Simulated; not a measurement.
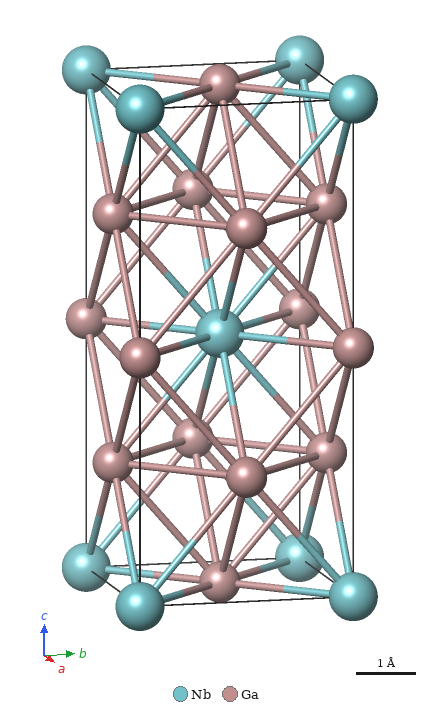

Ball-and-stick drawing of the structure, looking slightly off an axis. The frame is the conventional unit cell; atoms at its boundary are shown with their periodic copies. Cell: a = 3.79 Å, b = 3.79 Å, c = 8.72 Å, α = 90.00°, β = 90.00°, γ = 90.00°.

Starting structure: a measured structure from the Crystallography Open Database. Earlier steps of the study may have refined or changed the cell and positions. The program was used for an electronic-structure calculation on it.

**Caption:**

Its composition is NbGa₃. The symmetry is that of I4/mmm (No. 139), on a body-centred tetragonal lattice. Counting shared atoms by their share gives 2 Nb, 6 Ga, or 8 atoms. The neighbours of Nb are twelve Ga in a distorted cuboctahedral arrangement at about 2.7 to 2.9 Å. The Ga atoms are each bonded to eight Ga and four Nb in a distorted cuboctahedral arrangement (about 2.7 to 2.9 Å to Ga, 2.7 to 2.9 Å to Nb). The bonds build a three-dimensional framework.

Results below were computed with an electronic-structure code, DFT r2SCAN, scalar-relativistic, plane waves, PAW; the settings were an energy cutoff of 500 eV, k-points about 0.15 Å⁻¹ apart, Gaussian smearing of 0.1 eV, no spin polarisation.

**Classify it as metallic or gapped, with the value.**

No gap: in this calculation bands cross the Fermi level.

**What are the atomic charges by Bader's partition?**

Nb +0.68 e; Ga -0.25 to -0.21 e.

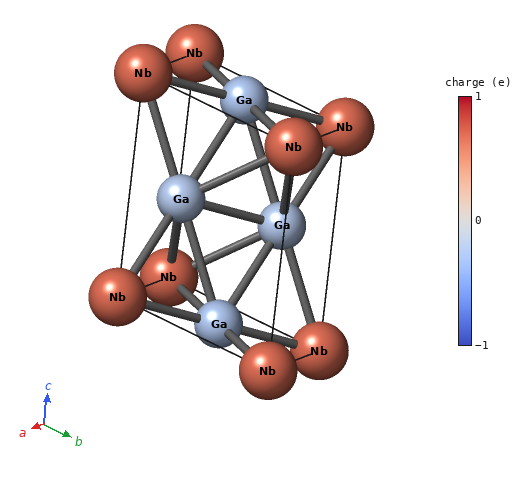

The atoms coloured by those charges. The run's cell of 4 atoms is drawn in a reduced setting, so axes and origin can differ from the first picture.

**Is this the optimised geometry for these settings?**

Yes. All forces vanish to within 0.01 eV/Å. The pressure is 0.0 GPa, close to zero.

The r2SCAN single point behind this (4 atoms in its input) took 3.7 min on one thread of Intel Xeon Platinum 8559C (Emerald Rapids). Launch command: `dft run input.yaml --threads 1 --pin off --max-ram 2560MiB --backend cpu --events-out ev --progress --plain --runs-dir out`. The host was shared, so the time is rough. The program was a development build.
